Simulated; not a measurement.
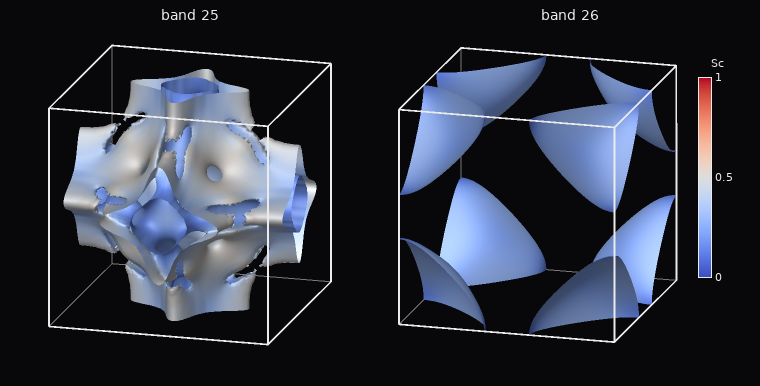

Fermi surface of ScGa$_{3}$ (Pm-3m), coloured by the weight of the states on Sc (Voronoi cells).

The calculation used an electronic-structure code, DFT PBE, scalar-relativistic, plane waves, PAW; levels and slopes on a dense k mesh at the converged density. No spin polarisation. Mesh 28×28×28, interpolated with the band slopes. Unrelaxed database geometry.

Q: How much Sc character do the sheets have, and what else?

A: Band 25: Ga (63 %) and Sc (37 %). Band 26: Ga (74 %) and Sc (26 %).

The run behind this (4 atoms in its input) took 61 s on one thread of Arm Neoverse V2, with a peak memory of 0.84 GiB. The host was shared, and the program was a development build.
